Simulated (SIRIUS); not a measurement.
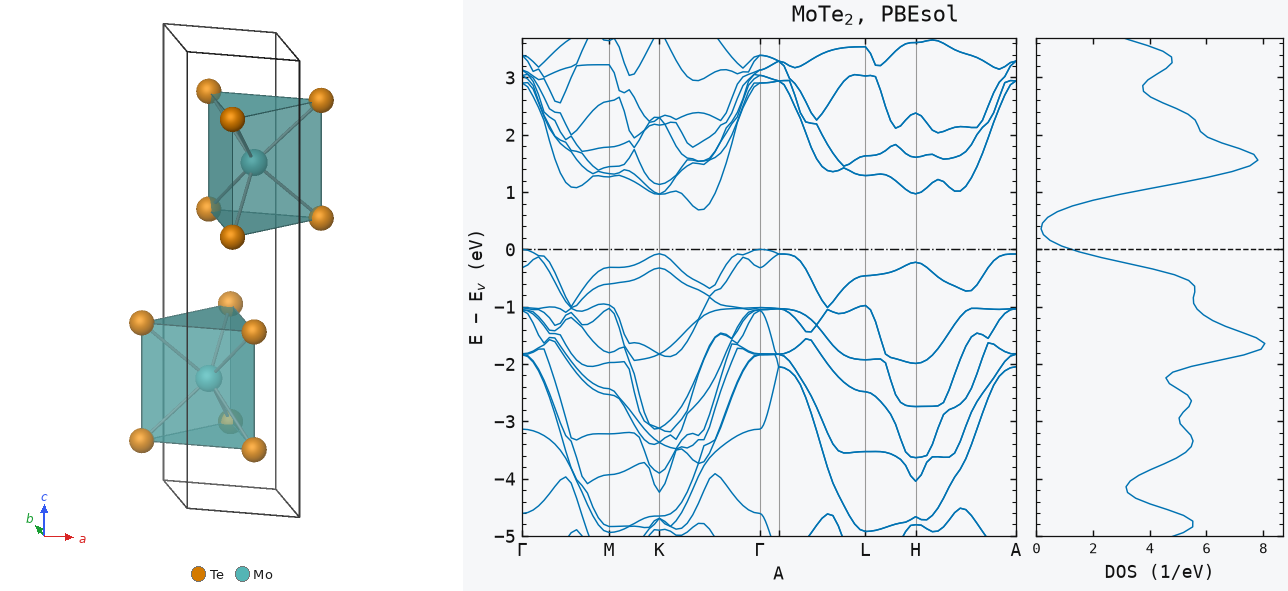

Band structure and density of states, beside the structure. Energies are counted from the top of the valence band. The path runs straight from each named point to the next. The DOS curve is built from the levels of the k mesh with Gaussians 0.55 eV wide, which also blur the band edges; ripples of that width can come from the mesh.

Calculation on MoTe2, space group P6_3/mmc, 6 atoms in the cell; a = 3.518 Å, c = 13.974 Å (hexagonal axes).

Method: PBEsol, all-electron FP-LAPW, no spin polarisation, no spin-orbit coupling, 9×9×2 k mesh (SIRIUS).

**Metal, semiconductor or insulator, and what is the gap?**

A semiconductor. The gap along this path is 0.69 eV and indirect, from the valence-band top at Γ to the conduction-band bottom between K and Γ; the smallest direct gap is 1.04 eV, at K. At K the top valence band lies only 0.08 eV lower.

**Where is the tallest peak of the filled states in the window?**

Within the window shown, the tallest peak of the filled states lies 1.6 eV under the valence-band top, at about 8.1 states per eV and cell.

**How many bands meet at the valence-band top?**

The top valence level at Γ is a single band, not degenerate (spin aside).

**How much do the top valence band and the lowest conduction band disperse along the path?**

The top valence band spans 1.0 eV and the lowest conduction band 2.3 eV.

**What are the direct gaps at K, L and M?**

The direct gaps are 1.04 eV at K, 1.75 eV at L and 1.58 eV at M.

Spin-orbit coupling is left out, which matters for Te and Mo. LDA, GGA and most meta-GGA functionals understate gaps.

Run time: a run of the PBEsol band structure behind this (6 atoms in its input) needed 7.7 min of wall time on one thread of Intel Xeon Platinum 8488C (Sapphire Rapids). The host was shared with other jobs.
